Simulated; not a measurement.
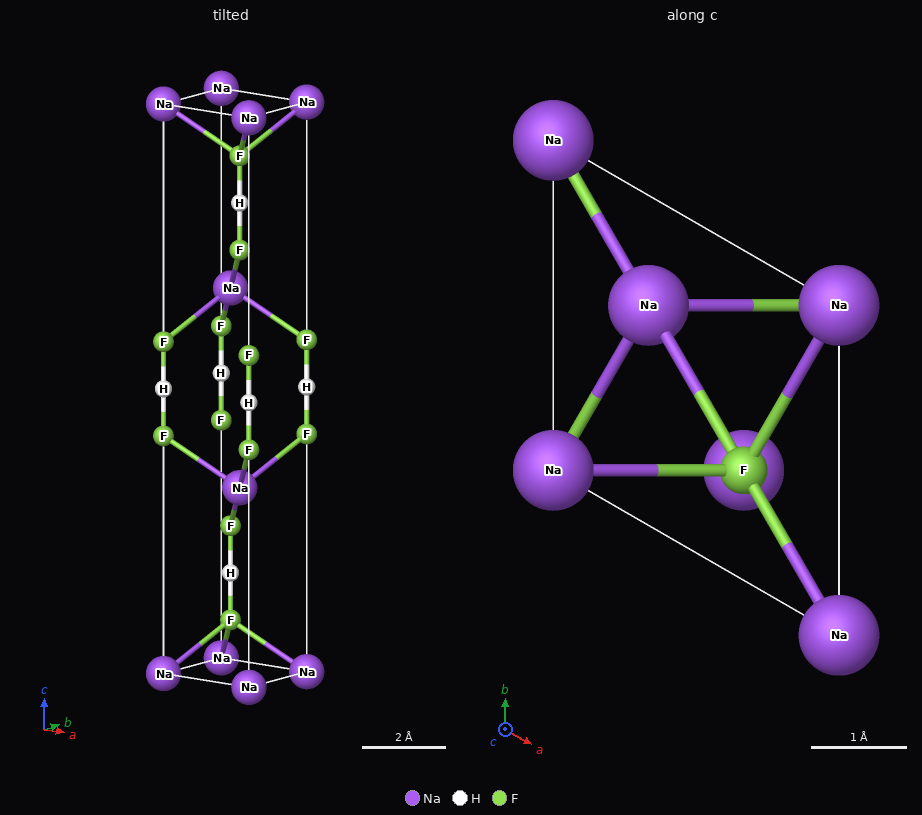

Ball-and-stick representation of a periodic structure, projected slightly off an axis and along the c axis. The frame is the conventional unit cell; atoms at its boundary are shown with their periodic copies. Cell: a = 3.474 Å, b = 3.474 Å, c = 13.827 Å, α = 90.00°, β = 90.00°, γ = 120.00°.

Explain the picture.

It has the composition NaHF2. The lattice is rhombohedral (trigonal R) and the space group R-3m (No. 166). Type of structure: delafossite (3R) type. There are 12 atoms in the cell: 3 Na, 3 H, 6 F. Within bonding distance, the neighbour counts come to Na 6, H 2 and F 4.

The model was built from a structure as deposited in the Crystallography Open Database. Earlier steps of the study may have refined or changed the cell and positions. A calculation with the program used it as input.

Timing: the run behind this (4 atoms in its input, 2 SCF iterations) took 6.4 s on one thread of Intel Xeon Platinum 8488C (Sapphire Rapids). The host was shared with other jobs. The program was a development build.
